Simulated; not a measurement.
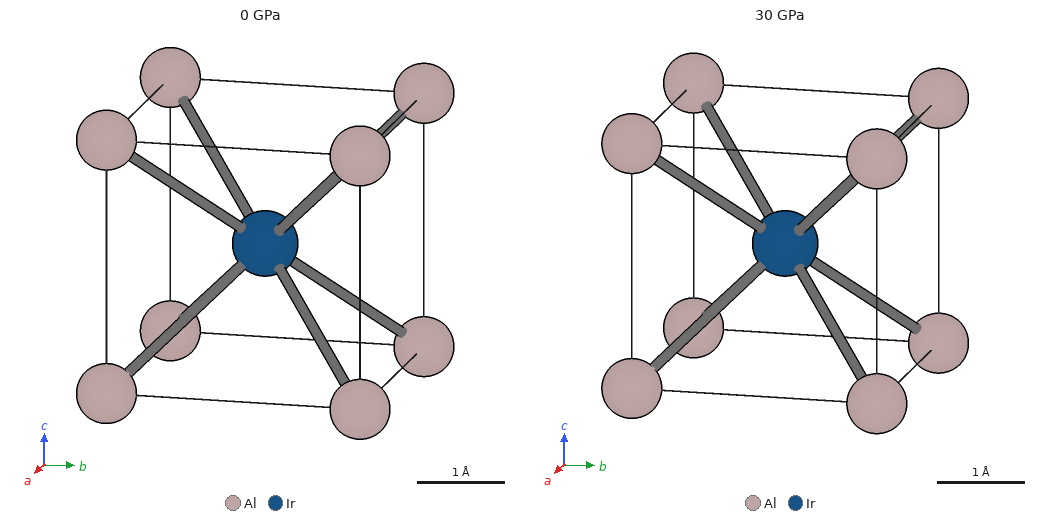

AlIr, caesium chloride (CsCl, B2) type, space group Pm-3m (No. 221), relaxed (cell and atoms) under a series of hydrostatic pressures; the conventional cell is drawn at the lowest and the highest, to one scale (sticks follow a distance rule). The start was a structure listed in the Materials Project. It needn't be the stable form of this composition.

Alike in all runs: unnamed code; functional PBE; potentials built-in PAW; cutoff 420 eV; k mesh 9 × 9 × 9 on the run's cell of 2 atoms; occupations fermi-dirac, width 0.05 eV; no spin polarisation; no spin-orbit coupling.

| pressure (GPa) | volume (Å³/atom) | a (Å) |
| --- | --- | --- |
| 0.0 | 13.703 | 3.015 |
| 2.0 | 13.588 | 3.007 |
| 5.0 | 13.421 | 2.994 |
| 10.0 | 13.168 | 2.975 |
| 20.0 | ? | ? |
| 30.0 | 12.357 | 2.913 |

### Fit a third-order Birch-Murnaghan equation to the rows given and use it to fill in the volume that is left out.

The fit gives V0 = 13.70 Å³/atom, B0 = 229 GPa and B0′ = 4.6, which puts the volume at 20.0 GPa at 12.73 Å³/atom. The run gave volume 12.729 Å³/atom; a 2.942 Å.

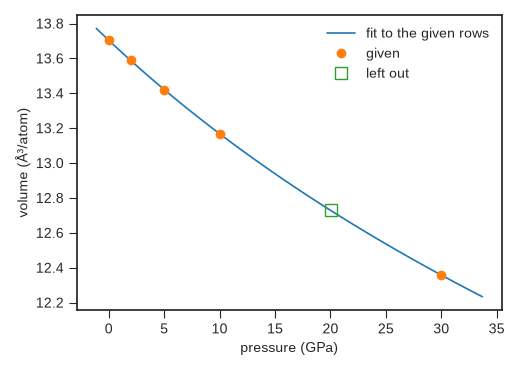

Volume against pressure, with the fit. The structure was kept in its own symmetry, so a change to another phase within this range wouldn't be seen.

Caveat: the plane-wave basis is chosen anew once the cell has moved, so the energies of steps on either side of that aren't comparable.

Cost: 6 timed runs behind this (PBE cell relaxation; inputs of 2 atoms) took 2 to 2.8 s of wall time each (median 2.4 s), on 2 threads of Arm Neoverse V2. Launch command: `dft run input.yaml --threads 2 --pin off --max-ram 5632MiB --backend cpu --events-out ev --progress --plain --runs-dir out`. The hosts were shared, so the times are rough. The program was a development build.
